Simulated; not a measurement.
System: BaTiO3, space group Amm2, 5 atoms in the primitive cell.

```cif
data_structure
_symmetry_space_group_name_H-M 'P 1'
_symmetry_Int_Tables_number 1
_cell_length_a 3.9855
_cell_length_b 4.0178
_cell_length_c 4.0178
_cell_angle_alpha 89.834
_cell_angle_beta 90.000
_cell_angle_gamma 90.000
_cell_volume 64.34
loop_
_atom_site_label
_atom_site_type_symbol
_atom_site_fract_x
_atom_site_fract_y
_atom_site_fract_z
_atom_site_occupancy
Ba1 Ba 0.00000 0.00000 0.00000 1
Ti1 Ti 0.50000 0.51240 0.51240 1
O1 O 0.50000 0.99184 0.50524 1
O2 O 0.50000 0.50524 0.99184 1
O3 O 0.00000 0.48740 0.48740 1
```

Level of theory: r2SCAN, built-in PAW, no spin polarisation, no spin-orbit coupling, 7×7×7 k mesh, 500 eV cutoff, Fermi-Dirac smearing of 0.05 eV.

What will the band structure and density of states look like? The path is Γ–X–S–R–A–Z–Γ–Y–X1–A1–T–Y|Z–T.

The material is gapped. The gap along this path is 2.26 eV and indirect, from the valence-band top at A to the conduction-band bottom at Γ; the smallest direct gap is 2.44 eV, at Γ. At R the top valence band lies only 0.05 eV lower. The top valence level at A is a single band, not degenerate (spin aside). The next level lies only 0.01 eV lower. The top valence band spans 1.0 eV and the lowest conduction band 2.3 eV. The direct gaps are 4.02 eV at X, 4.54 eV at A1 and 2.44 eV at Γ.

The PAW data sets were made with another functional. LDA, GGA and most meta-GGA functionals understate gaps. In reduced coordinates of the cell that was run, X is (0, 0.499, −0.499), S is (0, 0, −0.5), R is (−0.5, 0, −0.5), A is (−0.5, 0.499, −0.499), Z is (−0.5, 0, 0), Y is (0, −0.5, −0.5), X1 is (0, −0.499, −0.501), A1 is (−0.5, −0.499, −0.501) and T is (−0.5, −0.5, −0.5).

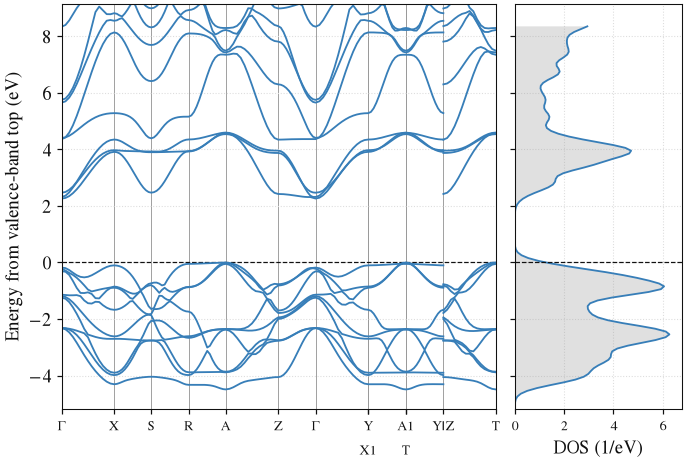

Band structure and density of states. Energies are counted from the top of the valence band. The DOS curve is built from the levels of the k mesh with Gaussians 0.55 eV wide, which also blur the band edges; ripples of that width can come from the mesh.

Time and hardware: the r2SCAN band structure behind this (5 atoms in its input) took 34 s of wall time on 2 threads of Arm Neoverse V1, with a peak memory of 0.56 GiB. Command: `dft run input.yaml --threads 2 --pin off --max-ram 5632MiB --backend cpu --events-out ev --progress --plain --runs-dir out`. The host was shared, and the program was a development build.
